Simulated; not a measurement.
Mg5Pd2: geometry relaxation (part 1 of 3)

System: Mg5Pd2 (28 atoms in the cell).
Method: DFT PBEsol, scalar-relativistic, plane waves, PAW, no spin polarisation.

The structure derives from an entry of the Crystallography Open Database. Figures and captions count atoms from 1; the log counts them from 0 in places.

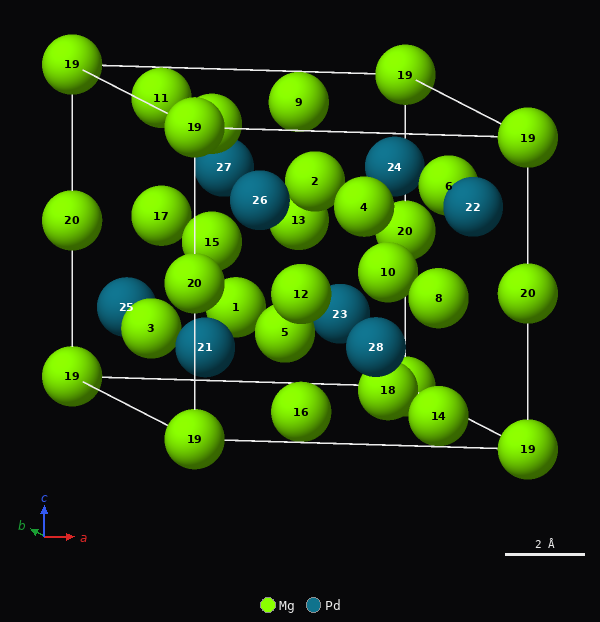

*The structure as given in the input (spheres-only view of the cell of the calculation, seen slightly off an axis; atoms are numbered from 1 in the order of the input). An atom can appear more than once, as a periodic image.*

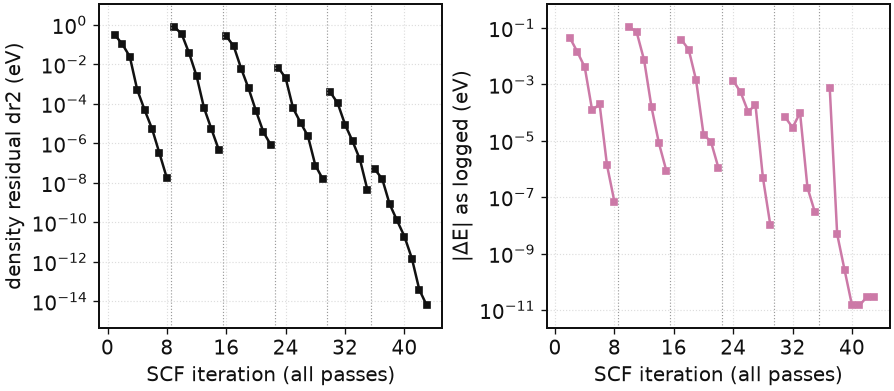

*Convergence of the self-consistent field: density residual dr2 and size of the energy change against the SCF iteration. The dotted lines part the SCF passes of the relaxation: geometry steps, rejected trials and re-solves on a re-selected basis.*

The 6 passes take 6 to 8 iterations each, 43 in all.

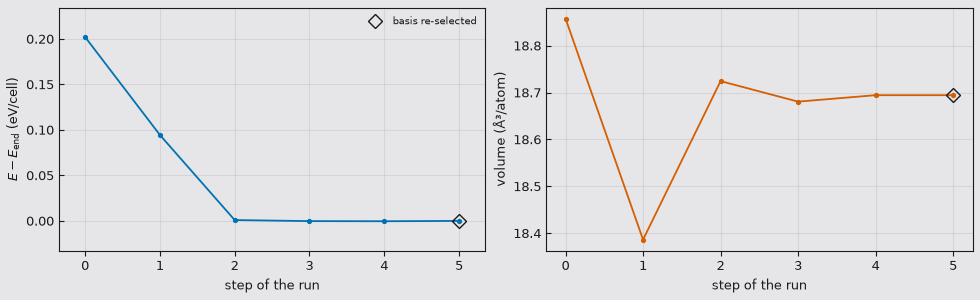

*Progress of the relaxation, step by step (the first geometry is step 0 here and step 1 in the log).*

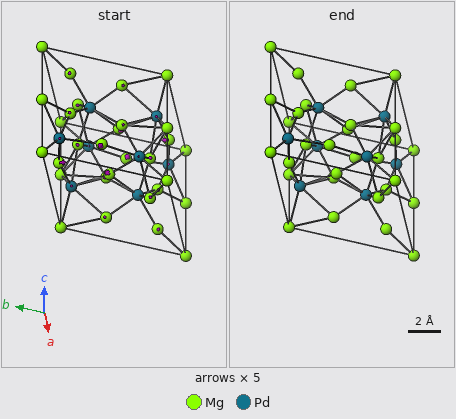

*Before (left) and after (right) the relaxation, at one scale (ball-and-stick view of the cell of the calculation, seen at an oblique angle). The pink arrows give the displacements (without the part carried along by the change of the cell), magnified 5 times.*

The largest moves relative to the cell, 0.10 Å, are those of Mg1, Mg2, Mg3, Mg4, Mg5 and Mg6. By element the largest moves are Mg 0.10 Å, Pd 0.03 Å. The drawn cell changes as follows: a = b 8.644 → 8.611 Å (−0.4 %), c 8.160 → 8.151 Å (−0.1 %); the volume changes by −0.9 %. Among the contacts that change: Mg1–Pd28 2.989 → 3.083 Å, Mg10–Mg20 2.976 → 2.922 Å, Mg1–Pd23 2.795 → 2.747 Å, Mg10–Pd23 2.991 → 2.949 Å. Among the angles that change: Pd22–Mg4–Pd26 163.4° → 166.9°, Pd21–Mg7–Pd27 151.0° → 148.7°. The space group stays P6_3/mmc (No. 194). The energy falls by 0.202 eV per cell of the calculation in 4 geometry steps. The largest force component goes from 0.34 to 0.00028 eV/Å. The pressure goes from −0.47 to 0.00 GPa. A last SCF at the same geometry on a re-selected plane-wave basis shifts the energy by +0.4 meV per cell of the calculation. (Atoms are counted from 1 in the order of the input.)

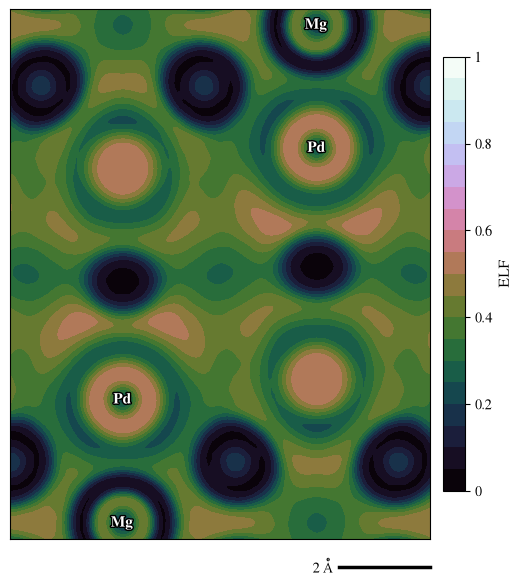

*Electron localisation function on the (011) plane of the conventional cell.*

The section cuts through Mg and Pd sites. Mg–Pd (2.73 Å): the ELF is about 0.30 at the midpoint (no localised pair between them). The strong features right at Pd lie inside the PAW spheres (semicore, d or f shells) and say nothing about bonding. The plotted fields are those of the smooth pseudo-waves, so they aren't physical inside the PAW spheres.

The input that produced these results follows, with the program's output.

## Input file
```yaml
crystal:
  lattice:
    - [8.644, 0.0, 0.0]
    - [-4.322, 7.4859235903, 0.0]
    - [0.0, 0.0, 8.16]
  atoms:
    - { symbol: Mg, position: [0.467, 0.934, 0.25] }
    - { symbol: Mg, position: [0.533, 0.467, 0.75] }
    - { symbol: Mg, position: [0.066, 0.533, 0.25] }
    - { symbol: Mg, position: [0.533, 0.066, 0.75] }
    - { symbol: Mg, position: [0.467, 0.533, 0.25] }
    - { symbol: Mg, position: [0.934, 0.467, 0.75] }
    - { symbol: Mg, position: [0.196, 0.392, 0.939] }
    - { symbol: Mg, position: [0.804, 0.196, 0.439] }
    - { symbol: Mg, position: [0.608, 0.804, 0.939] }
    - { symbol: Mg, position: [0.804, 0.608, 0.439] }
    - { symbol: Mg, position: [0.196, 0.804, 0.939] }
    - { symbol: Mg, position: [0.392, 0.196, 0.439] }
    - { symbol: Mg, position: [0.608, 0.804, 0.561] }
    - { symbol: Mg, position: [0.804, 0.196, 0.061] }
    - { symbol: Mg, position: [0.196, 0.392, 0.561] }
    - { symbol: Mg, position: [0.392, 0.196, 0.061] }
    - { symbol: Mg, position: [0.196, 0.804, 0.561] }
    - { symbol: Mg, position: [0.804, 0.608, 0.061] }
    - { symbol: Mg, position: [0.0, 0.0, 0.0] }
    - { symbol: Mg, position: [0.0, 0.0, 0.5] }
    - { symbol: Pd, position: [0.12, 0.24, 0.25] }
    - { symbol: Pd, position: [0.88, 0.12, 0.75] }
    - { symbol: Pd, position: [0.76, 0.88, 0.25] }
    - { symbol: Pd, position: [0.88, 0.76, 0.75] }
    - { symbol: Pd, position: [0.12, 0.88, 0.25] }
    - { symbol: Pd, position: [0.24, 0.12, 0.75] }
    - { symbol: Pd, position: [0.3333333333, 0.6666666667, 0.75] }
    - { symbol: Pd, position: [0.6666666667, 0.3333333333, 0.25] }
basis:
  ecutwfc: 420
kpoints:
  mp_grid: { grid: [6, 6, 6] }
hamiltonian:
  xc: pbesol
scf:
  occupations: { method: gaussian, width: 0.1 }
output:
  forces: true
  stress: true
  eigenvalues: true
  write_density: true
  write_potential: true
  elf: true
  volumetric_format: npy
relax:
  adjacent_minimum: "off"
  f_tol: 0.005
  max_steps: 80
  cell: { stress_tol: 0.05 }
```

Run as:
```bash
dft run input.yaml --threads 8 --pin off --max-ram 22528MiB --backend cpu --events-out ev --progress --plain --runs-dir out
```

## Output
```
Engine: dft, aarch64-unknown-linux-gnu
Pseudopotentials: kind: paw
Pseudopotential: Mg, paw, valence charge 10, recommended cutoff 420 eV (normal), Mg.paw
Pseudopotential: Pd, paw, valence charge 18, recommended cutoff 420 eV (normal), Pd.paw
Functional definition: PBEsol
  exchange = pbesol_x
  correlation = pbesol_c
Crystal: 28 atoms, lattice volume = 528.020 Å³
Basis set: ecut = 420 eV, 10281 PW (Γ), exchange–correlation on 120×120×120 points (8 copies of the dense FFT grid, shifted against one another)
Bands: 207, of which v1, the nominal top of the filled ones, is band 172 counted from 1 (171 counted from 0)
Symmetry: 24 space group operations
Space group: P63/mmc (ITA 194), of the structure as read, at distance tolerance 8.1e-5 Å
k-points: 28 of 216
Non-local potential: Mg, projectors of the file, l = 0: 3, l = 1: 2, l = 2: 1
Non-local potential: Pd, projectors of the file, l = 0: 2, l = 1: 2, l = 2: 2, l = 3: 1
PAW form: soft (Blöchl's): semilocal exchange-correlation on the pseudo side does not see the compensation charge
PAW frozen core: Mg, regenerated for the run's functional, and the local potential with it (the file was generated under x = pbe(κ = 0.804, μ = 0.2195149727645171), c = pbe(β = 0.06672455060314922))
PAW frozen core: Pd, regenerated for the run's functional, and the local potential with it (the file was generated under x = pbe(κ = 0.804, μ = 0.2195149727645171), c = pbe(β = 0.06672455060314922))
PAW one-centre angular grid: Mg, 110 points (default); XC on 64 Gauss nodes
PAW one-centre angular grid: Pd, 590 points (default); XC on 64 Gauss nodes
Initial density: superposition of atomic densities (neutral atoms: chi_scale 0, normalization atom), corrected by the library's trained network
Initial wavefunctions: pseudopotential atomic-orbital guess
Functional: x = pbesol(κ = 0.804, μ = 0.12345679012345678), c = pbesol(β = 0.046)
SCF iter   1: F=—  HF=-93506.942520 eV  |F-HF|=—  |Δ(HF+E_count)|=         —  Δρ=5.65e-3  dr2=3.05e-1  ethr=1.77e-3  ⟨swp⟩=5.3  Hψ=20487  notcnv=0  defer=280
preconditioner: auto → Kerker (q_TF=auto, 2.540 Å⁻¹)  [metal: Δε(μ)=0.013 eV  Ē_g=6.472 eV  σ=0.100 eV  W_gap=0.07  n_scr=150 (ndim 8)  ℏωp=17.7 eV  f_vac=0.000  D(μ)=11.31/eV (n_scr^D=70)]
SCF iter   2: F=—  HF=-93506.897110 eV  |F-HF|=—  |Δ(HF+E_count)|=   4.54e-2  Δρ=2.17e-3  dr2=1.04e-1  ethr=8.85e-5  ⟨swp⟩=1.0  Hψ=6692  notcnv=0  defer=328
SCF iter   3: F=—  HF=-93506.882747 eV  |F-HF|=—  |Δ(HF+E_count)|=   1.44e-2  Δρ=7.26e-4  dr2=2.46e-2  ethr=3.02e-5  ⟨swp⟩=2.0  Hψ=6459  notcnv=0  defer=328
SCF iter   4: F=—  HF=-93506.878630 eV  |F-HF|=—  |Δ(HF+E_count)|=   4.12e-3  Δρ=2.17e-4  dr2=5.21e-4  ethr=7.16e-6  ⟨swp⟩=2.0  Hψ=6649  notcnv=0  defer=328
SCF iter   5: F=—  HF=-93506.878509 eV  |F-HF|=—  |Δ(HF+E_count)|=   1.21e-4  Δρ=7.35e-5  dr2=4.89e-5  ethr=1.51e-7  ⟨swp⟩=2.0  Hψ=9676  notcnv=0  defer=328
SCF iter   6: F=—  HF=-93506.878710 eV  |F-HF|=—  |Δ(HF+E_count)|=   2.01e-4  Δρ=2.45e-5  dr2=5.44e-6  ethr=1.42e-8  ⟨swp⟩=2.2  Hψ=7702  notcnv=0  defer=330
SCF iter   7: F=—  HF=-93506.878709 eV  |F-HF|=—  |Δ(HF+E_count)|=   1.37e-6  Δρ=6.22e-6  dr2=3.12e-7  ethr=1.58e-9  ⟨swp⟩=2.0  Hψ=9151  notcnv=0  defer=330
SCF iter   8: F=-93506.878709 eV  HF=-93506.878709 eV  |F-HF|=1.00e-8  |Δ(HF+E_count)|=   6.90e-8  Δρ=1.70e-6  dr2=1.72e-8  ethr=2.91e-11  ⟨swp⟩=15.1  Hψ=42835  notcnv=0
SCF 1 converged in 8 iterations: F = -93506.878709 eV  dr2 = 1.72e-8
  greatest PAW one-centre occupation: 1.000 electrons in one spin orbital (limit 2), on the Mg atom at site 18 (counted from 0), in its partial waves of l = 0
relax step   1: F+E_penalty+E_count = -93506.87870871 eV  Δ(F+E_penalty+E_count) = +0.000e0 eV  max|allowed force component| = 3.429e-1 eV/Å  Δτ_max = 0.0000 Å  P = -0.466 GPa  Ω = 528.020 Å³  (8 SCF iters, dr2 threshold 1.00e-7 eV, accepted)
Crystal: 28 atoms, lattice volume = 514.816 Å³
Basis set: ecut = 420 eV, 10113 PW (Γ), exchange–correlation on 120×120×120 points (8 copies of the dense FFT grid, shifted against one another)
Initial density: handed on by an earlier stage of this run
Initial wavefunctions: those handed on with the density
iter 1 solved again at ethr=2.30e-4 eV; its pass at ethr=3.10e-3 eV (dr2=7.93e-1 eV) is discarded
SCF iter   1: F=—  HF=-93507.176580 eV  |F-HF|=—  |Δ(HF+E_count)|=         —  Δρ=8.74e-3  dr2=7.97e-1  ethr=2.30e-4  ⟨swp⟩=2.5  Hψ=27374  notcnv=0
preconditioner: auto → Kerker (q_TF=auto, 2.551 Å⁻¹)  [metal: Δε(μ)=0.016 eV  Ē_g=6.556 eV  σ=0.100 eV  W_gap=0.09  n_scr=150 (ndim 8)  ℏωp=17.9 eV  f_vac=0.000  D(μ)=10.29/eV (n_scr^D=70)]
SCF iter   2: F=—  HF=-93507.064937 eV  |F-HF|=—  |Δ(HF+E_count)|=   1.12e-1  Δρ=4.72e-3  dr2=3.34e-1  ethr=2.30e-4  ⟨swp⟩=1.0  Hψ=5796  notcnv=0
SCF iter   3: F=—  HF=-93506.993808 eV  |F-HF|=—  |Δ(HF+E_count)|=   7.11e-2  Δρ=1.11e-3  dr2=3.60e-2  ethr=9.70e-5  ⟨swp⟩=2.0  Hψ=6246  notcnv=0
SCF iter   4: F=—  HF=-93506.986549 eV  |F-HF|=—  |Δ(HF+E_count)|=   7.26e-3  Δρ=4.90e-4  dr2=2.53e-3  ethr=1.05e-5  ⟨swp⟩=1.9  Hψ=7038  notcnv=0
SCF iter   5: F=—  HF=-93506.986395 eV  |F-HF|=—  |Δ(HF+E_count)|=   1.54e-4  Δρ=8.72e-5  dr2=6.23e-5  ethr=7.36e-7  ⟨swp⟩=1.7  Hψ=6741  notcnv=0
SCF iter   6: F=—  HF=-93506.986387 eV  |F-HF|=—  |Δ(HF+E_count)|=   8.12e-6  Δρ=2.42e-5  dr2=5.23e-6  ethr=1.81e-8  ⟨swp⟩=2.0  Hψ=6839  notcnv=0
SCF iter   7: F=-93506.986386 eV  HF=-93506.986386 eV  |F-HF|=3.40e-7  |Δ(HF+E_count)|=   8.52e-7  Δρ=8.72e-6  dr2=4.58e-7  ethr=8.14e-10  ⟨swp⟩=13.1  Hψ=44206  notcnv=0
SCF 2 converged in 7 iterations: F = -93506.986386 eV  dr2 = 4.58e-7
  Residual-converged pass: ⟨swp⟩=1.0  Hψ=5908  notcnv=0  max |occ|·‖R‖ = 7.0e-9 eV (tolerance 1.0e-8 eV)  dr2=4.58e-7  dr2_onsite=6.29e-8  max |Δocc| = 4.0e-11
  greatest PAW one-centre occupation: 1.000 electrons in one spin orbital (limit 2), on the Mg atom at site 19 (counted from 0), in its partial waves of l = 0
relax step   2: F+E_penalty+E_count = -93506.98638598 eV  Δ(F+E_penalty+E_count) = -1.077e-1 eV  max|allowed force component| = 2.041e-1 eV/Å  Δτ_max = 0.1406 Å  P = +1.123 GPa  Ω = 514.816 Å³  energy of the carried Pulay correction = +1.055e-3 eV  (7 SCF iters, dr2 threshold 2.80e-6 eV, accepted)
Crystal: 28 atoms, lattice volume = 524.284 Å³
Basis set: ecut = 420 eV, 10245 PW (Γ), exchange–correlation on 120×120×120 points (8 copies of the dense FFT grid, shifted against one another)
iter 1 solved again at ethr=7.62e-5 eV; its pass at ethr=3.10e-3 eV (dr2=2.62e-1 eV) is discarded
SCF iter   1: F=—  HF=-93507.138028 eV  |F-HF|=—  |Δ(HF+E_count)|=         —  Δρ=4.97e-3  dr2=2.65e-1  ethr=7.62e-5  ⟨swp⟩=1.6  Hψ=23362  notcnv=0
preconditioner: auto → Kerker (q_TF=auto, 2.543 Å⁻¹)  [metal: Δε(μ)=0.040 eV  Ē_g=6.590 eV  σ=0.100 eV  W_gap=0.22  n_scr=150 (ndim 8)  ℏωp=17.8 eV  f_vac=0.000  D(μ)=10.39/eV (n_scr^D=70)]
SCF iter   2: F=—  HF=-93507.098743 eV  |F-HF|=—  |Δ(HF+E_count)|=   3.93e-2  Δρ=2.47e-3  dr2=8.29e-2  ethr=7.62e-5  ⟨swp⟩=1.0  Hψ=5798  notcnv=0
SCF iter   3: F=—  HF=-93507.081304 eV  |F-HF|=—  |Δ(HF+E_count)|=   1.74e-2  Δρ=5.38e-4  dr2=6.11e-3  ethr=2.41e-5  ⟨swp⟩=2.0  Hψ=7318  notcnv=0
SCF iter   4: F=—  HF=-93507.079885 eV  |F-HF|=—  |Δ(HF+E_count)|=   1.42e-3  Δρ=1.78e-4  dr2=6.02e-4  ethr=1.77e-6  ⟨swp⟩=2.0  Hψ=7175  notcnv=0
SCF iter   5: F=—  HF=-93507.079901 eV  |F-HF|=—  |Δ(HF+E_count)|=   1.68e-5  Δρ=5.93e-5  dr2=4.36e-5  ethr=1.75e-7  ⟨swp⟩=2.0  Hψ=6486  notcnv=0
SCF iter   6: F=—  HF=-93507.079892 eV  |F-HF|=—  |Δ(HF+E_count)|=   9.38e-6  Δρ=2.55e-5  dr2=3.71e-6  ethr=1.27e-8  ⟨swp⟩=2.1  Hψ=9176  notcnv=0
SCF iter   7: F=-93507.079890 eV  HF=-93507.079891 eV  |F-HF|=5.49e-7  |Δ(HF+E_count)|=   1.12e-6  Δρ=8.68e-6  dr2=8.28e-7  ethr=8.14e-10  ⟨swp⟩=11.7  Hψ=44903  notcnv=0
SCF 3 converged in 7 iterations: F = -93507.079890 eV  dr2 = 8.28e-7
  Residual-converged pass: ⟨swp⟩=1.0  Hψ=5908  notcnv=0  max |occ|·‖R‖ = 7.1e-9 eV (tolerance 1.0e-8 eV)  dr2=8.28e-7  dr2_onsite=2.99e-8  max |Δocc| = 1.7e-11
relax step   3: F+E_penalty+E_count = -93507.07989044 eV  Δ(F+E_penalty+E_count) = -9.350e-2 eV  max|allowed force component| = 2.605e-2 eV/Å  Δτ_max = 0.0416 Å  P = -0.127 GPa  Ω = 524.284 Å³  energy of the carried Pulay correction = +2.959e-4 eV  (7 SCF iters, dr2 threshold 2.80e-6 eV, accepted)
Crystal: 28 atoms, lattice volume = 523.059 Å³
iter 1 solved again at ethr=1.71e-6 eV; its pass at ethr=3.10e-3 eV (dr2=5.89e-3 eV) is discarded
SCF iter   1: F=—  HF=-93507.082878 eV  |F-HF|=—  |Δ(HF+E_count)|=         —  Δρ=9.81e-4  dr2=6.78e-3  ethr=1.71e-6  ⟨swp⟩=2.1  Hψ=19512  notcnv=0
preconditioner: auto → Kerker (q_TF=auto, 2.544 Å⁻¹)  [metal: Δε(μ)=0.036 eV  Ē_g=6.545 eV  σ=0.100 eV  W_gap=0.20  n_scr=150 (ndim 8)  ℏωp=17.8 eV  f_vac=0.000  D(μ)=10.19/eV (n_scr^D=70)]
SCF iter   2: F=—  HF=-93507.081519 eV  |F-HF|=—  |Δ(HF+E_count)|=   1.36e-3  Δρ=5.31e-4  dr2=1.99e-3  ethr=1.71e-6  ⟨swp⟩=2.0  Hψ=6758  notcnv=0
SCF iter   3: F=—  HF=-93507.080988 eV  |F-HF|=—  |Δ(HF+E_count)|=   5.31e-4  Δρ=8.80e-5  dr2=5.95e-5  ethr=5.78e-7  ⟨swp⟩=2.0  Hψ=7459  notcnv=0
SCF iter   4: F=—  HF=-93507.080879 eV  |F-HF|=—  |Δ(HF+E_count)|=   1.09e-4  Δρ=2.95e-5  dr2=1.12e-5  ethr=1.73e-8  ⟨swp⟩=2.2  Hψ=9161  notcnv=0
SCF iter   5: F=—  HF=-93507.081066 eV  |F-HF|=—  |Δ(HF+E_count)|=   1.87e-4  Δρ=1.20e-5  dr2=2.30e-6  ethr=3.26e-9  ⟨swp⟩=1.7  Hψ=5889  notcnv=0
SCF iter   6: F=—  HF=-93507.081066 eV  |F-HF|=—  |Δ(HF+E_count)|=   4.93e-7  Δρ=3.65e-6  dr2=7.55e-8  ethr=6.70e-10  ⟨swp⟩=2.0  Hψ=6437  notcnv=0
SCF iter   7: F=-93507.081066 eV  HF=-93507.081066 eV  |F-HF|=1.06e-8  |Δ(HF+E_count)|=   1.02e-8  Δρ=1.36e-6  dr2=1.56e-8  ethr=1.32e-11  ⟨swp⟩=8.3  Hψ=31997  notcnv=0
SCF 4 converged in 7 iterations: F = -93507.081066 eV  dr2 = 1.56e-8
relax step   4: F+E_penalty+E_count = -93507.08106571 eV  Δ(F+E_penalty+E_count) = -1.175e-3 eV  max|allowed force component| = 8.354e-3 eV/Å  Δτ_max = 0.0068 Å  P = +0.053 GPa  Ω = 523.059 Å³  energy of the carried Pulay correction = +3.935e-4 eV  (7 SCF iters, dr2 threshold 4.53e-8 eV, accepted)
Crystal: 28 atoms, lattice volume = 523.444 Å³
iter 1 solved again at ethr=9.89e-8 eV; its pass at ethr=3.10e-3 eV (dr2=3.40e-4 eV) is discarded
```

The PBEsol cell relaxation behind this (28 atoms in its input) took 4.2 min of wall time on 8 threads of Arm Neoverse V1, with a peak memory of 4.7 GiB. The host was shared, and the program was a development build.
